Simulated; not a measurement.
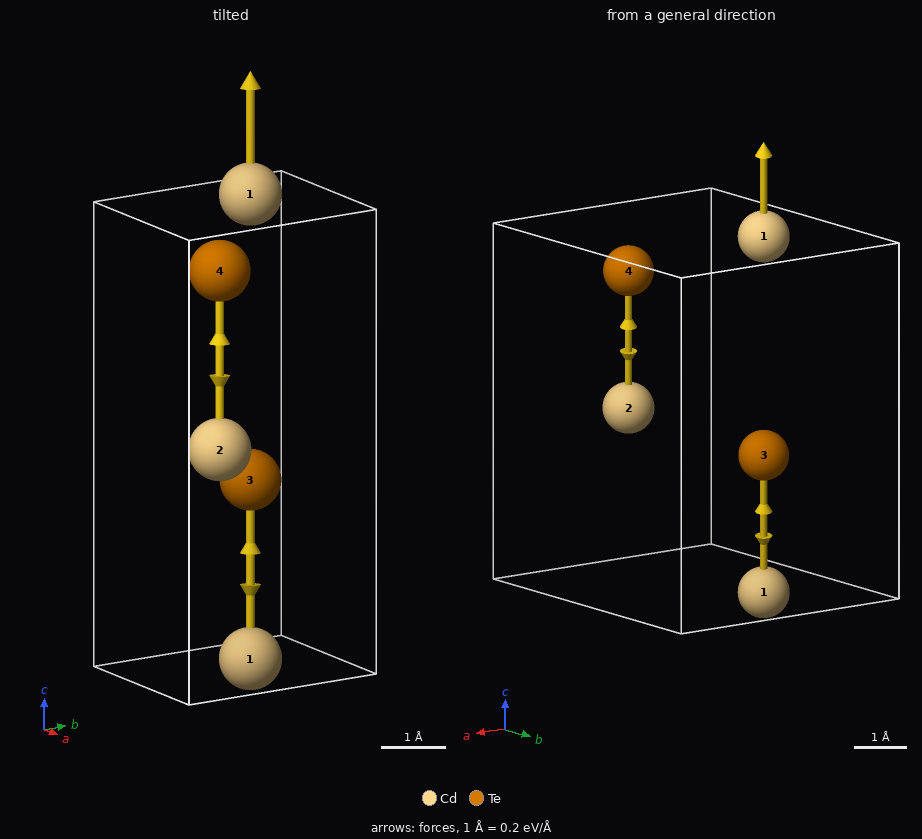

Spheres-only drawing of the structure, looking slightly off an axis and from a general direction. The box is the simulation cell; atoms on or close to its faces, edges and corners are drawn wherever they repeat. The arrows are the computed forces on the atoms.

System: CdTe. The calculation used DFT PBEsol, scalar-relativistic, plane waves, PAW, with a cutoff energy of 420 eV, a 9×9×4 grid in reciprocal space, Gaussian smearing of 0.02 eV, no spin polarisation.

**Has this structure been optimised to equilibrium?**

No. The atoms still feel forces of up to about 0.3 eV/Å, far above a usual threshold of 0.01 to 0.03 eV/Å.

**Which atom is pushed hardest?**

Cd1, Cd2, Te3 and Te4, about 0.3 eV/Å.

**Average the force magnitudes by element.**

Mean magnitudes: about Cd 0.3 eV/Å, Te 0.3 eV/Å.

The cell started as a structure as deposited in the Crystallography Open Database, with elements exchanged, so it need not be a known form of the compound. The cell was then strained or its atoms displaced on purpose. It was the input of a calculation with the program.

Timing: the PBEsol single point behind this (4 atoms in its input) took 41 s on one thread (processor not recorded). The command was `dft run input.yaml --threads 1 --pin off --max-ram 1331MiB --backend cpu --events-out ev --progress --plain --runs-dir out`. The program was a development build.
